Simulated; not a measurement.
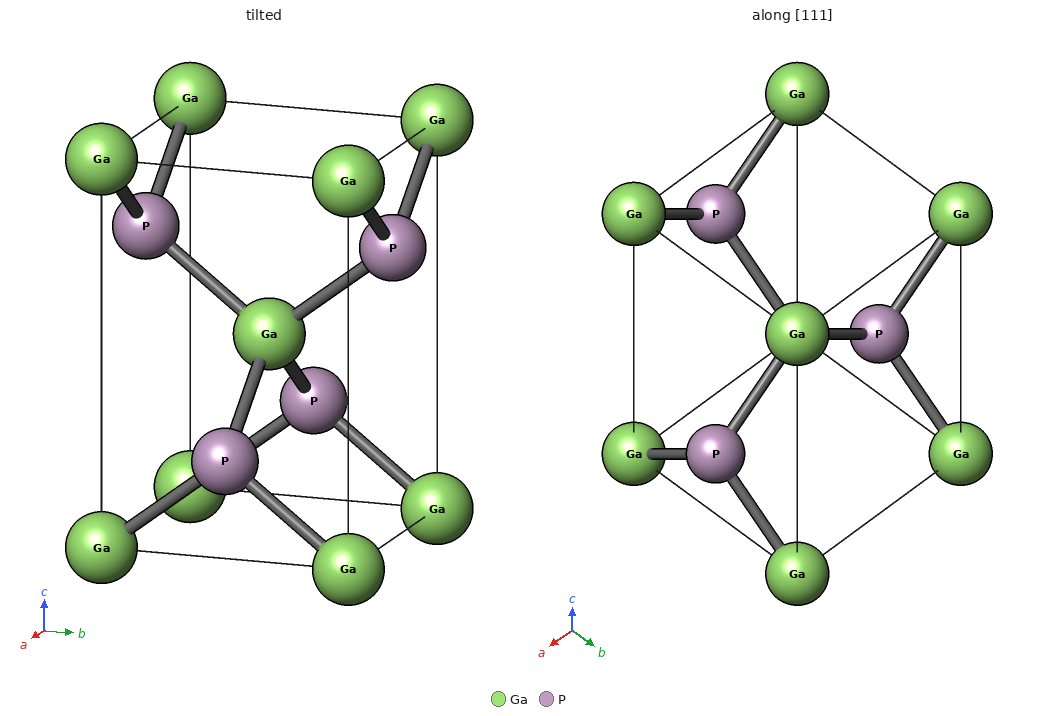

Ball-and-stick representation of a periodic structure, projected slightly off an axis and along [111]. The frame is the conventional unit cell; atoms at its boundary are shown with their periodic copies. Cell: a = 3.854 Å, b = 3.854 Å, c = 5.887 Å, α = 90.00°, β = 90.00°, γ = 90.00°.

What can be read from this drawing?

The solid is GaP. The atoms follow space group I-4m2 (No. 119); the Bravais lattice is body-centred tetragonal. With Z = 2, the cell contains 2 Ga, 2 P. Ga is linked to four P in a tetrahedral arrangement at about 2.4 Å. Around each P lie four Ga in a tetrahedral arrangement at about 2.4 Å. The bonds build a three-dimensional framework.

The initial geometry was a structure as deposited in the Crystallography Open Database. The cell was then strained or its atoms displaced on purpose. It went into a calculation with the program.

At this level of theory the run's own cell isn't at rest (stretched, at -6 GPa), so its distances can differ from those at equilibrium, the more so the softer the solid.

Run time: the r2SCAN single point behind this (2 atoms in its input) took 10 s of wall time on one thread of Arm Neoverse V2, with a peak memory of 0.45 GiB. Launch command: `dft run input.yaml --threads 1 --pin off --max-ram 2560MiB --backend cpu --events-out ev --progress --plain --runs-dir out`. The host was shared, and the program was a development build.
